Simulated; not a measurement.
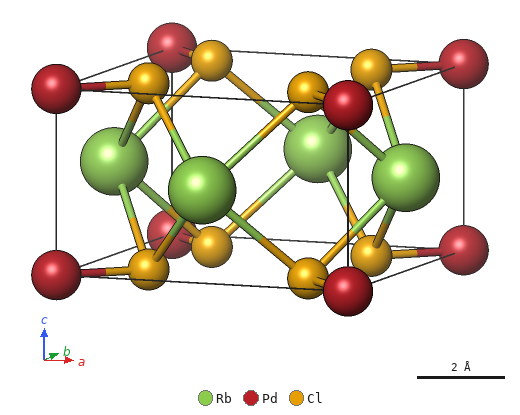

Starting structure of a crystal of Rb2PdCl4 (built on the database structure type). Style: ball-and-stick. Shown: the cell of the calculation, slightly off an axis.

Theory: DFT, PBEsol, plane waves, PAW.

The input:
```yaml
crystal:
  lattice:
    - [7.25051461, 0.0, 0.0]
    - [0.0, 7.25051461, 0.0]
    - [0.0, 0.0, 4.34642365]
  atoms:
    - { symbol: Rb, position: [0.0, 0.5, 0.5] }
    - { symbol: Rb, position: [0.5, 0.0, 0.5] }
    - { symbol: Pd, position: [0.0, 0.0, 0.0] }
    - { symbol: Cl, position: [0.22636879, 0.22636879, 0.0] }
    - { symbol: Cl, position: [0.77363121, 0.77363121, 0.0] }
    - { symbol: Cl, position: [0.77363121, 0.22636879, 0.0] }
    - { symbol: Cl, position: [0.22636879, 0.77363121, 0.0] }
kpoints:
  mp_grid: { grid: [4, 4, 6] }
hamiltonian:
  xc: pbesol
scf:
  occupations: { method: fermi_dirac, width: 0.03 }
relax:
  f_tol: 0.01
  cell: {}
  max_steps: 120
output:
  write_density: true
  write_potential: true
  elf: true
  volumetric_format: npy
```

Run as
```bash
dft run input.yaml --threads 4 --pin off --max-ram 4608MiB --backend cpu --events-out ev --progress --plain --runs-dir out
```

Predict the outcome.

Answer. No atom moves by more than 0.005 Å relative to the cell. The volume changes by −2.6 %, with a = b 7.251 → 7.177 Å (−1.0 %), c 4.346 → 4.321 Å (−0.6 %). Among the contacts that change: Rb1–Cl4 3.369 → 3.341 Å, Pd3–Cl4 2.321 → 2.295 Å. The space group stays P4/mmm (No. 123). After 2 accepted moves (3 points after the start) the energy has fallen by 2.9 meV per atom. The largest force component goes from 0.19 to 0.0084 eV/Å. Pressure: −0.87 GPa at the start and 0.00 GPa at the end. The SCF was repeated once at an unchanged geometry on a basis and grid sized afresh for the cell, which shifted the energy by less than 0.05 meV per atom at most. Cost: 15 s on 4 threads of Arm Neoverse V1, with other jobs on the host, peak memory 0.66 GiB.

Step by step:

```
step  E − E(0), meV/atom  largest force component, eV/Å  pressure, GPa  volume, Å³/atom                      note
   0                0.00                         0.1905          -0.87           32.642                          
   1               -2.59                         0.0258          -0.25           32.198                          
   2               -2.90                         0.0084           0.00           31.797                          
   3               -2.86                         0.0084           0.00           31.797  same geometry, new basis
```

After the run, drawn alike:

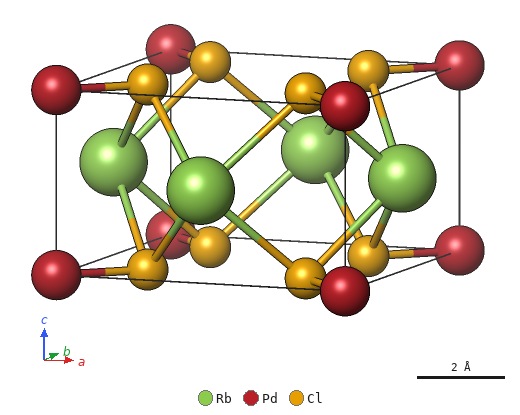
